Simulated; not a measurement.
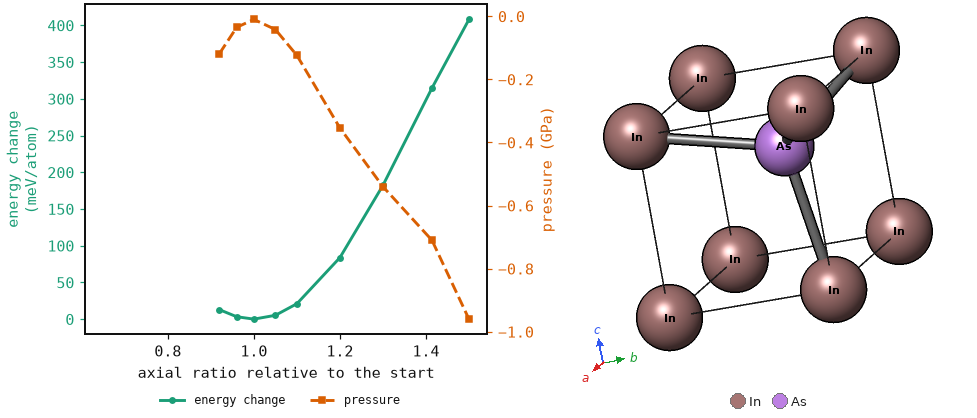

The plot gives the computed energy change and pressure against relative axial ratio for InAs, space group F-43m (No. 216). The cell is drawn beside the plot.

The given structure:
```
CELL_PARAMETERS angstrom
0.00000 3.09338 3.09338
3.09338 0.00000 3.09338
3.09338 3.09338 0.00000
ATOMIC_POSITIONS crystal
In 0.00000 0.00000 0.00000
As 0.75000 0.75000 0.75000
```

Method: deformation of a crystal at fixed volume, lengths along the axis scaled against those across it, fractional coordinates fixed, by plane-wave density functional theory with PAW datasets, free energies less that of the undisturbed cell, pressure positive in compression; scalar-relativistic. Level: PBE, no spin polarisation.

wave cutoff 420 eV; k mesh 18×18×18; occupations Gaussian; smearing width 0.15 eV; k shift (0, 0, 0) (mesh steps); start relaxed; path tetragonal; axis direction (0, 0, 1) (Cartesian unit vector).

The points at relative axial ratio 0.650, 0.707, 0.780 and 0.850 are left out of the plot. What values does the calculation give there?

```tsv
axial ratio relative to the start	energy change (meV/atom)	pressure (GPa)
0.650	221	-2.872
0.707	158	-1.914
0.780	92	-1.007
0.850	44	-0.436
```

Timing: 12 of the runs behind this (PBE single point; inputs of 2 atoms) took 10 to 27 s of wall time each (median 17 s), on one thread of AMD EPYC 9R45 (Zen 5). Launch command: `dft run input.yaml --threads 1 --pin off --max-ram 2560MiB --backend cpu --events-out ev --progress --plain --runs-dir out`. The hosts were shared, and the program was a development build.
